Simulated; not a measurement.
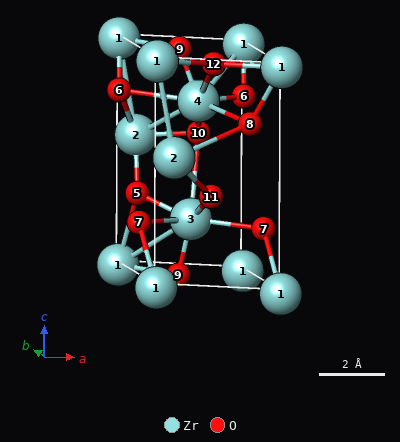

**Figure 1.** The starting structure (ball-and-stick view of the cell of the calculation, seen slightly off an axis; atoms are numbered from 1 in the order of the input). An atom can appear more than once, as a periodic image.

Run report: ZrO₂, geometry relaxation (part 1 of 3)

System: ZrO₂ (P1, 12 atoms in the cell).
Method: DFT PBE, scalar-relativistic, plane waves, PAW, no spin polarisation.

The structure derives from an entry of the Crystallography Open Database. It belongs to a series of runs on one base structure; here: all atoms moved at random, sigma 0.4 A a component, cell strained at random, sigma 0.06; relaxed back. Figures and captions count atoms from 1; the log counts them from 0 in places.

Output
```
Engine: dft, aarch64-unknown-linux-gnu
Pseudopotentials: kind: paw
Pseudopotential: Zr, paw, valence charge 12, recommended cutoff 420 eV (normal), Zr.paw
Pseudopotential: O, paw, valence charge 6, recommended cutoff 420 eV (normal), O.paw
Functional definition: PBE
  parameter kappa = 0.804
  parameter beta = 0.06672455060314922
  exchange = pbe_x(kappa = kappa, mu = beta*pi^2/3)
  correlation = pbe_c(beta = beta)
Crystal: 12 atoms, lattice volume = 146.275 Å³
Basis set: ecut = 420 eV, 2869 PW (Γ), exchange–correlation on 54×72×96 points (8 copies of the dense FFT grid, shifted against one another)
Bands: 60, of which v1, the nominal top of the filled ones, is band 48 counted from 1 (47 counted from 0)
Symmetry: 1 space group operations
Space group: P1 (ITA 1), of the structure as read, at distance tolerance 5.3e-5 Å
k-points: 52 of 96 (time reversal used)
Non-local potential: Zr, projectors of the file, l = 0: 3, l = 1: 2, l = 2: 2, l = 3: 2
Non-local potential: O, projectors of the file, l = 0: 2, l = 1: 2, l = 2: 1
PAW form: soft (Blöchl's): semilocal exchange-correlation on the pseudo side does not see the compensation charge
PAW one-centre angular grid: Zr, 590 points (default); XC on 64 Gauss nodes
PAW one-centre angular grid: O, 110 points (default); XC on 64 Gauss nodes
Initial density: superposition of atomic densities (neutral atoms: chi_scale 0, normalization atom), corrected by the library's trained network
Initial wavefunctions: pseudopotential atomic-orbital guess
Functional: x = pbe(κ = 0.804, μ = 0.2195149727645171), c = pbe(β = 0.06672455060314922)
SCF iter   1: F=—  HF=-21269.994193 eV  |F-HF|=—  |Δ(HF+E_count)|=         —  Δρ=2.05e-2  dr2=1.02e0  ethr=1.77e-3  ⟨swp⟩=5.7  Hψ=11887  notcnv=0  defer=10
preconditioner: auto → Resta (q_TF=auto, 2.543 Å⁻¹)  ε∞=6.6  [insulator: Δε(μ)=0.232 eV  Ē_g=10.336 eV  σ=0.050 eV  W_gap=1.00  n_scr=38 (ndim 8)  ℏωp=24.6 eV  f_vac=0.024  D(μ)=0.00/eV (n_scr^D=0)  ε∞_Penn≈6.6]
SCF iter   2: F=—  HF=-21269.903570 eV  |F-HF|=—  |Δ(HF+E_count)|=   9.06e-2  Δρ=2.16e-2  dr2=8.75e-1  ethr=1.06e-3  ⟨swp⟩=2.0  Hψ=4347  notcnv=0  defer=320
preconditioner: auto → LDOS  [metal: Δε(μ)=0.017 eV  Ē_g=10.267 eV  σ=0.050 eV  W_gap=0.18  n_scr=38 (ndim 8)  ℏωp=24.6 eV  f_vac=0.023  D(μ)=4.62/eV (n_scr^D=34)  β→1.0]
SCF iter   3: F=—  HF=-21269.824852 eV  |F-HF|=—  |Δ(HF+E_count)|=   7.87e-2  Δρ=4.31e-3  dr2=2.41e-2  ethr=9.12e-4  ⟨swp⟩=2.0  Hψ=3570  notcnv=0  defer=320
SCF iter   4: F=—  HF=-21269.828258 eV  |F-HF|=—  |Δ(HF+E_count)|=   3.41e-3  Δρ=3.46e-3  dr2=2.15e-2  ethr=2.51e-5  ⟨swp⟩=2.0  Hψ=4797  notcnv=0  defer=320
SCF iter   5: F=—  HF=-21269.826203 eV  |F-HF|=—  |Δ(HF+E_count)|=   2.05e-3  Δρ=1.80e-3  dr2=5.46e-3  ethr=2.24e-5  ⟨swp⟩=2.1  Hψ=4920  notcnv=0  defer=299
SCF iter   6: F=—  HF=-21269.825751 eV  |F-HF|=—  |Δ(HF+E_count)|=   4.52e-4  Δρ=5.80e-4  dr2=4.67e-4  ethr=5.68e-6  ⟨swp⟩=2.2  Hψ=4236  notcnv=0  defer=285
SCF iter   7: F=—  HF=-21269.825777 eV  |F-HF|=—  |Δ(HF+E_count)|=   2.66e-5  Δρ=3.39e-4  dr2=1.61e-4  ethr=4.86e-7  ⟨swp⟩=2.0  Hψ=4098  notcnv=0  defer=285
SCF iter   8: F=—  HF=-21269.825773 eV  |F-HF|=—  |Δ(HF+E_count)|=   3.93e-6  Δρ=1.85e-4  dr2=5.25e-5  ethr=1.67e-7  ⟨swp⟩=2.0  Hψ=3747  notcnv=0  defer=285
SCF iter   9: F=—  HF=-21269.825703 eV  |F-HF|=—  |Δ(HF+E_count)|=   7.04e-5  Δρ=1.01e-4  dr2=1.34e-5  ethr=5.47e-8  ⟨swp⟩=2.0  Hψ=3800  notcnv=0  defer=285
SCF iter  10: F=—  HF=-21269.825702 eV  |F-HF|=—  |Δ(HF+E_count)|=   1.30e-6  Δρ=4.91e-5  dr2=3.40e-6  ethr=1.40e-8  ⟨swp⟩=2.0  Hψ=4444  notcnv=0  defer=285
SCF iter  11: F=—  HF=-21269.825702 eV  |F-HF|=—  |Δ(HF+E_count)|=   2.51e-7  Δρ=1.84e-5  dr2=3.60e-7  ethr=3.54e-9  ⟨swp⟩=2.0  Hψ=4248  notcnv=0  defer=285
SCF iter  12: F=-21269.825702 eV  HF=-21269.825702 eV  |F-HF|=1.08e-8  |Δ(HF+E_count)|=   1.08e-7  Δρ=6.28e-6  dr2=5.08e-8  ethr=1.04e-10  ⟨swp⟩=10.9  Hψ=12198  notcnv=0
SCF 1 converged in 12 iterations: F = -21269.825702 eV  dr2 = 5.08e-8
  greatest PAW one-centre occupation: 0.995 electrons in one spin orbital (limit 2), on the Zr atom at site 2 (counted from 0), in its partial waves of l = 0
relax step   1: F+E_penalty+E_count = -21269.82570160 eV  Δ(F+E_penalty+E_count) = +0.000e0 eV  max|allowed force component| = 2.845e1 eV/Å  Δτ_max = 0.0000 Å  P = +46.051 GPa  Ω = 146.275 Å³  (12 SCF iters, dr2 threshold 1.00e-7 eV, accepted)
Crystal: 12 atoms, lattice volume = 150.698 Å³
Basis set: ecut = 420 eV, 2953 PW (Γ), exchange–correlation on 54×72×96 points (8 copies of the dense FFT grid, shifted against one another)
Initial density: handed on by an earlier stage of this run
Initial wavefunctions: those handed on with the density
SCF iter   1: F=—  HF=-21284.907735 eV  |F-HF|=—  |Δ(HF+E_count)|=         —  Δρ=4.83e-2  dr2=3.94e0  ethr=3.10e-3  ⟨swp⟩=8.0  Hψ=13687  notcnv=0  defer=17
preconditioner: auto → Resta (q_TF=auto, 2.531 Å⁻¹)  ε∞=4.2  [insulator: Δε(μ)=1.957 eV  Ē_g=15.878 eV  σ=0.050 eV  W_gap=1.00  n_scr=38 (ndim 8)  ℏωp=28.4 eV  f_vac=0.019  D(μ)=0.00/eV (n_scr^D=0)  ε∞_Penn≈4.2]
SCF iter   2: F=—  HF=-21284.281060 eV  |F-HF|=—  |Δ(HF+E_count)|=   6.27e-1  Δρ=2.86e-2  dr2=9.24e-1  ethr=3.10e-3  ⟨swp⟩=2.0  Hψ=5238  notcnv=0  defer=327
SCF iter   3: F=—  HF=-21284.145621 eV  |F-HF|=—  |Δ(HF+E_count)|=   1.35e-1  Δρ=1.23e-2  dr2=2.05e-1  ethr=9.62e-4  ⟨swp⟩=2.0  Hψ=5232  notcnv=0  defer=332
SCF iter   4: F=—  HF=-21284.120423 eV  |F-HF|=—  |Δ(HF+E_count)|=   2.52e-2  Δρ=5.71e-3  dr2=3.62e-2  ethr=2.14e-4  ⟨swp⟩=2.3  Hψ=4632  notcnv=0  defer=332
SCF iter   5: F=—  HF=-21284.115837 eV  |F-HF|=—  |Δ(HF+E_count)|=   4.59e-3  Δρ=1.65e-3  dr2=2.71e-3  ethr=3.77e-5  ⟨swp⟩=2.1  Hψ=5022  notcnv=0  defer=321
SCF iter   6: F=—  HF=-21284.116379 eV  |F-HF|=—  |Δ(HF+E_count)|=   5.42e-4  Δρ=6.79e-4  dr2=6.56e-4  ethr=2.82e-6  ⟨swp⟩=2.0  Hψ=4233  notcnv=0  defer=321
SCF iter   7: F=—  HF=-21284.116388 eV  |F-HF|=—  |Δ(HF+E_count)|=   9.34e-6  Δρ=2.63e-4  dr2=9.70e-5  ethr=6.83e-7  ⟨swp⟩=2.0  Hψ=4212  notcnv=0  defer=321
SCF iter   8: F=—  HF=-21284.116423 eV  |F-HF|=—  |Δ(HF+E_count)|=   3.52e-5  Δρ=1.04e-4  dr2=1.96e-5  ethr=1.01e-7  ⟨swp⟩=2.0  Hψ=4151  notcnv=0  defer=321
SCF iter   9: F=—  HF=-21284.116427 eV  |F-HF|=—  |Δ(HF+E_count)|=   3.43e-6  Δρ=6.17e-5  dr2=6.10e-6  ethr=2.04e-8  ⟨swp⟩=2.0  Hψ=4260  notcnv=0  defer=321
SCF iter  10: F=-21284.116427 eV  HF=-21284.116427 eV  |F-HF|=1.58e-7  |Δ(HF+E_count)|=   1.92e-7  Δρ=1.86e-5  dr2=4.64e-7  ethr=1.25e-9  ⟨swp⟩=9.8  Hψ=14022  notcnv=0
SCF 2 converged in 10 iterations: F = -21284.116427 eV  dr2 = 4.64e-7
[... from here on the iterations of each SCF are left out, up to the last one ...]
relax step   2: F+E_penalty+E_count = -21284.11642723 eV  Δ(F+E_penalty+E_count) = -1.429e1 eV  max|allowed force component| = 8.989e0 eV/Å  Δτ_max = 0.1912 Å  P = +9.760 GPa  Ω = 150.698 Å³  energy of the carried Pulay correction = -1.890e-2 eV  (10 SCF iters, dr2 threshold 1.20e-6 eV, accepted)
Crystal: 12 atoms, lattice volume = 149.473 Å³
Basis set: ecut = 420 eV, 2931 PW (Γ), exchange–correlation on 54×72×96 points (8 copies of the dense FFT grid, shifted against one another)
preconditioner: auto → Resta (q_TF=auto, 2.534 Å⁻¹)  ε∞=4.1  [insulator: Δε(μ)=2.794 eV  Ē_g=16.098 eV  σ=0.050 eV  W_gap=1.00  n_scr=40 (ndim 8)  ℏωp=28.5 eV  f_vac=0.018  D(μ)=0.00/eV (n_scr^D=0)  ε∞_Penn≈4.1]
SCF 3 converged in 9 iterations: F = -21290.435501 eV  dr2 = 1.67e-7
relax step   3: F+E_penalty+E_count = -21290.43550131 eV  Δ(F+E_penalty+E_count) = -6.319e0 eV  max|allowed force component| = 4.347e0 eV/Å  Δτ_max = 0.1947 Å  P = +0.802 GPa  Ω = 149.473 Å³  energy of the carried Pulay correction = -1.373e-2 eV  (9 SCF iters, dr2 threshold 1.20e-6 eV, accepted)
Crystal: 12 atoms, lattice volume = 146.855 Å³
Basis set: ecut = 420 eV, 2873 PW (Γ), exchange–correlation on 54×72×96 points (8 copies of the dense FFT grid, shifted against one another)
preconditioner: auto → Resta (q_TF=auto, 2.542 Å⁻¹)  ε∞=4.1  [insulator: Δε(μ)=3.465 eV  Ē_g=16.308 eV  σ=0.050 eV  W_gap=1.00  n_scr=40 (ndim 8)  ℏωp=28.7 eV  f_vac=0.016  D(μ)=0.00/eV (n_scr^D=0)  ε∞_Penn≈4.1]
SCF 4 converged in 8 iterations: F = -21292.695262 eV  dr2 = 1.08e-6
relax step   4: F+E_penalty+E_count = -21292.69526177 eV  Δ(F+E_penalty+E_count) = -2.260e0 eV  max|allowed force component| = 2.546e0 eV/Å  Δτ_max = 0.1950 Å  P = +0.474 GPa  Ω = 146.855 Å³  energy of the carried Pulay correction = -2.512e-3 eV  (8 SCF iters, dr2 threshold 1.20e-6 eV, accepted)
Crystal: 12 atoms, lattice volume = 144.368 Å³
Basis set: ecut = 420 eV, 2829 PW (Γ), exchange–correlation on 54×72×96 points (8 copies of the dense FFT grid, shifted against one another)
preconditioner: auto → Resta (q_TF=auto, 2.549 Å⁻¹)  ε∞=4.1  [insulator: Δε(μ)=3.800 eV  Ē_g=16.436 eV  σ=0.050 eV  W_gap=1.00  n_scr=40 (ndim 8)  ℏωp=29.0 eV  f_vac=0.019  D(μ)=0.00/eV (n_scr^D=0)  ε∞_Penn≈4.1]
SCF 5 converged in 8 iterations: F = -21293.895146 eV  dr2 = 8.27e-7
relax step   5: F+E_penalty+E_count = -21293.89514591 eV  Δ(F+E_penalty+E_count) = -1.200e0 eV  max|allowed force component| = 1.450e0 eV/Å  Δτ_max = 0.1940 Å  P = +0.412 GPa  Ω = 144.368 Å³  energy of the carried Pulay correction = +8.327e-3 eV  (8 SCF iters, dr2 threshold 1.20e-6 eV, accepted)
Crystal: 12 atoms, lattice volume = 141.672 Å³
Basis set: ecut = 420 eV, 2777 PW (Γ), exchange–correlation on 54×72×96 points (8 copies of the dense FFT grid, shifted against one another)
preconditioner: auto → Resta (q_TF=auto, 2.557 Å⁻¹)  ε∞=4.2  [insulator: Δε(μ)=3.909 eV  Ē_g=16.485 eV  σ=0.050 eV  W_gap=1.00  n_scr=40 (ndim 8)  ℏωp=29.3 eV  f_vac=0.019  D(μ)=0.00/eV (n_scr^D=0)  ε∞_Penn≈4.2]
SCF 6 converged in 7 iterations: F = -21294.557063 eV  dr2 = 9.60e-7
relax step   6: F+E_penalty+E_count = -21294.55706294 eV  Δ(F+E_penalty+E_count) = -6.619e-1 eV  max|allowed force component| = 1.187e0 eV/Å  Δτ_max = 0.2000 Å  P = +0.439 GPa  Ω = 141.672 Å³  energy of the carried Pulay correction = +2.029e-2 eV  (7 SCF iters, dr2 threshold 1.20e-6 eV, accepted)
Crystal: 12 atoms, lattice volume = 139.017 Å³
Basis set: ecut = 420 eV, 2721 PW (Γ), exchange–correlation on 54×72×96 points (8 copies of the dense FFT grid, shifted against one another)
preconditioner: auto → Resta (q_TF=auto, 2.565 Å⁻¹)  ε∞=4.2  [insulator: Δε(μ)=4.014 eV  Ē_g=16.551 eV  σ=0.050 eV  W_gap=1.00  n_scr=42 (ndim 8)  ℏωp=29.5 eV  f_vac=0.018  D(μ)=0.00/eV (n_scr^D=0)  ε∞_Penn≈4.2]
SCF 7 converged in 7 iterations: F = -21295.164306 eV  dr2 = 1.04e-6
relax step   7: F+E_penalty+E_count = -21295.16430630 eV  Δ(F+E_penalty+E_count) = -6.072e-1 eV  max|allowed force component| = 8.985e-1 eV/Å  Δτ_max = 0.1950 Å  P = +0.692 GPa  Ω = 139.017 Å³  energy of the carried Pulay correction = +3.229e-2 eV  (7 SCF iters, dr2 threshold 1.20e-6 eV, accepted)
Crystal: 12 atoms, lattice volume = 138.877 Å³
Basis set: ecut = 420 eV, 2713 PW (Γ), exchange–correlation on 54×72×96 points (8 copies of the dense FFT grid, shifted against one another)
preconditioner: auto → Resta (q_TF=auto, 2.565 Å⁻¹)  ε∞=4.2  [insulator: Δε(μ)=3.987 eV  Ē_g=16.599 eV  σ=0.050 eV  W_gap=1.00  n_scr=42 (ndim 8)  ℏωp=29.6 eV  f_vac=0.019  D(μ)=0.00/eV (n_scr^D=0)  ε∞_Penn≈4.2]
SCF 8 converged in 7 iterations: F = -21295.614024 eV  dr2 = 8.85e-7
relax step   8: F+E_penalty+E_count = -21295.61402383 eV  Δ(F+E_penalty+E_count) = -4.497e-1 eV  max|allowed force component| = 2.508e-1 eV/Å  Δτ_max = 0.2000 Å  P = +0.071 GPa  Ω = 138.877 Å³  energy of the carried Pulay correction = +3.293e-2 eV  (7 SCF iters, dr2 threshold 1.20e-6 eV, accepted)
Crystal: 12 atoms, lattice volume = 138.240 Å³
Basis set: ecut = 420 eV, 2689 PW (Γ), exchange–correlation on 54×72×96 points (8 copies of the dense FFT grid, shifted against one another)
preconditioner: auto → Resta (q_TF=auto, 2.567 Å⁻¹)  ε∞=4.2  [insulator: Δε(μ)=4.035 eV  Ē_g=16.655 eV  σ=0.050 eV  W_gap=1.00  n_scr=42 (ndim 8)  ℏωp=29.6 eV  f_vac=0.018  D(μ)=0.00/eV (n_scr^D=0)  ε∞_Penn≈4.2]
SCF 9 converged in 7 iterations: F = -21295.686275 eV  dr2 = 8.40e-7
relax step   9: F+E_penalty+E_count = -21295.68627522 eV  Δ(F+E_penalty+E_count) = -7.225e-2 eV  max|allowed force component| = 1.979e-2 eV/Å  Δτ_max = 0.1776 Å  P = +0.447 GPa  Ω = 138.240 Å³  energy of the carried Pulay correction = +3.585e-2 eV  (7 SCF iters, dr2 threshold 1.20e-6 eV, accepted)
Crystal: 12 atoms, lattice volume = 138.502 Å³
Basis set: ecut = 420 eV, 2699 PW (Γ), exchange–correlation on 54×72×96 points (8 copies of the dense FFT grid, shifted against one another)
preconditioner: auto → Resta (q_TF=auto, 2.567 Å⁻¹)  ε∞=4.2  [insulator: Δε(μ)=4.028 eV  Ē_g=16.638 eV  σ=0.050 eV  W_gap=1.00  n_scr=42 (ndim 8)  ℏωp=29.6 eV  f_vac=0.019  D(μ)=0.00/eV (n_scr^D=0)  ε∞_Penn≈4.2]
SCF 10 converged in 5 iterations: F = -21295.687281 eV  dr2 = 1.15e-6
relax step  10: F+E_penalty+E_count = -21295.68728128 eV  Δ(F+E_penalty+E_count) = -1.006e-3 eV  max|allowed force component| = 1.112e-2 eV/Å  Δτ_max = 0.0214 Å  P = -0.031 GPa  Ω = 138.502 Å³  energy of the carried Pulay correction = +3.465e-2 eV  (5 SCF iters, dr2 threshold 1.20e-6 eV, accepted)
Crystal: 12 atoms, lattice volume = 138.492 Å³
preconditioner: auto → Resta (q_TF=auto, 2.567 Å⁻¹)  ε∞=4.2  [insulator: Δε(μ)=4.031 eV  Ē_g=16.640 eV  σ=0.050 eV  W_gap=1.00  n_scr=42 (ndim 8)  ℏωp=29.6 eV  f_vac=0.019  D(μ)=0.00/eV (n_scr^D=0)  ε∞_Penn≈4.2]
SCF 11 converged in 6 iterations: F = -21295.687395 eV  dr2 = 1.76e-8
relax step  11: F+E_penalty+E_count = -21295.68739453 eV  Δ(F+E_penalty+E_count) = -1.133e-4 eV  max|allowed force component| = 1.983e-3 eV/Å  Δτ_max = 0.0042 Å  P = -0.000 GPa  Ω = 138.492 Å³  energy of the carried Pulay correction = +3.469e-2 eV  (6 SCF iters, dr2 threshold 2.62e-8 eV, accepted)
Basis set: ecut = 420 eV, 2699 PW (Γ), exchange–correlation on 50×72×100 points (8 copies of the dense FFT grid, shifted against one another)
Initial wavefunctions: pseudopotential atomic-orbital guess (no wavefunctions were taken with the density)
SCF 12 converged in 7 iterations: F = -21295.692952 eV  dr2 = 3.88e-11
relax step  12: F+E_penalty+E_count = -21295.69295154 eV  Δ(F+E_penalty+E_count) = -5.557e-3 eV  max|allowed force component| = 2.488e-3 eV/Å  Δτ_max = 0.0000 Å  P = -0.007 GPa  Ω = 138.492 Å³  stress off target by 5.09e-1 GPa  SCF on the basis re-selected at this cell (its energy is not comparable with the rows above)  (7 SCF iters)
basis re-selected at this cell: Δ(F+E_penalty+E_count) = -5.557e-3 eV, ΔP = -0.007 GPa vs the last step (what re-selecting the basis moved, of the pressure what is left beyond the Pulay correction that the steps carried, after the strain that the cell walked since its last selection, with what the two solves' SCF thresholds leave and, on support functions, any second-order correction that the steps lacked; it is no measure of the basis error at this ecutwfc). The dense FFT grid was sized anew with the basis: this SCF ran on 25×36×50 points, the steps before it on 27×36×48, so part of this shift can come from that change (see relax.cell in the input reference). This SCF's stress stands 5.09e-1 GPa from its target on what of the cell is left free (relax.cell.stress_tol is 1.00e-1 GPa) and its largest allowed force component is 2.49e-3 eV/Å (relax.f_tol is 1.00e-2 eV/Å): not within both, so this SCF does not close the relaxation
```

Timing: the PBE cell relaxation behind this (12 atoms in its input) took 5.5 min of wall time on 2 threads of Arm Neoverse V2, with a peak memory of 0.63 GiB. The command was `dft run input.yaml --threads 2 --pin off --max-ram 5120MiB --backend cpu --events-out ev --progress --plain --runs-dir out`. The host was shared, and the program was a development build.
